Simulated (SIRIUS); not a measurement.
System: BN (space group P6_3mc).

Calculation (SIRIUS 7.12.0): all-electron LAPW DFT, no spin polarisation; energies at scaled volumes of the given cell, shape and fractions fixed, counted from the fit's minimum, third-order Birch-Murnaghan fit. All runs: no spin polarisation.

- k mesh: 12×12×6
- occupations: Fermi–Dirac
- smearing width: 0.05 eV
- potentials: all electron FP LAPW

Predict the energy against volume, with one curve for each functional. The cases: PBEsol; LDA.

The fitted equilibrium volumes, smallest first, are LDA 5.756, PBEsol 5.875 Å³/atom. The fitted bulk moduli, smallest first, are PBEsol 385.8, LDA 402.2 GPa.

PBEsol:
```json
{"volume (Å³/atom)": "5.6110", "energy (meV/atom)": "15.28"}
{"volume (Å³/atom)": "5.7303", "energy (meV/atom)": "4.44"}
{"volume (Å³/atom)": "5.8497", "energy (meV/atom)": "0.13"}
{"volume (Å³/atom)": "5.9691", "energy (meV/atom)": "1.77"}
{"volume (Å³/atom)": "6.0885", "energy (meV/atom)": "8.88"}
{"volume (Å³/atom)": "6.2079", "energy (meV/atom)": "20.90"}
{"volume (Å³/atom)": "6.3273", "energy (meV/atom)": "37.42"}
```

LDA:
```json
{"volume (Å³/atom)": "5.6110", "energy (meV/atom)": "4.74"}
{"volume (Å³/atom)": "5.7303", "energy (meV/atom)": "0.15"}
{"volume (Å³/atom)": "5.8497", "energy (meV/atom)": "1.88"}
{"volume (Å³/atom)": "5.9691", "energy (meV/atom)": "9.38"}
{"volume (Å³/atom)": "6.0885", "energy (meV/atom)": "22.16"}
{"volume (Å³/atom)": "6.2079", "energy (meV/atom)": "39.67"}
{"volume (Å³/atom)": "6.3273", "energy (meV/atom)": "61.51"}
```

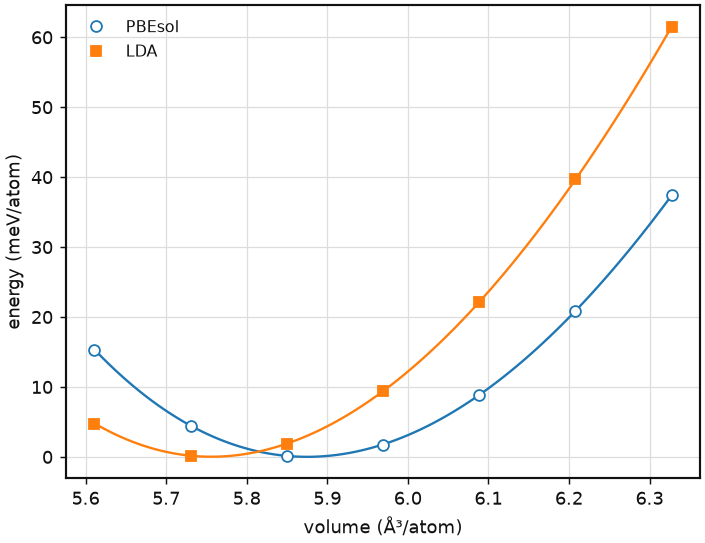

Limits of the calculation: the atomic fractions, and in a volume scan the shape, are frozen while scaling, which makes layered, chain and framework solids too stiff.

Wall time of the runs with 4 atoms in the input: LDA equation of state, 20 min on one thread of Arm Neoverse V2; PBEsol equation of state, 30 min on one thread of Intel Xeon at 2.5 GHz (Skylake/Cascade Lake). This isn't a like-for-like benchmark. The hosts were shared, so the times are rough.
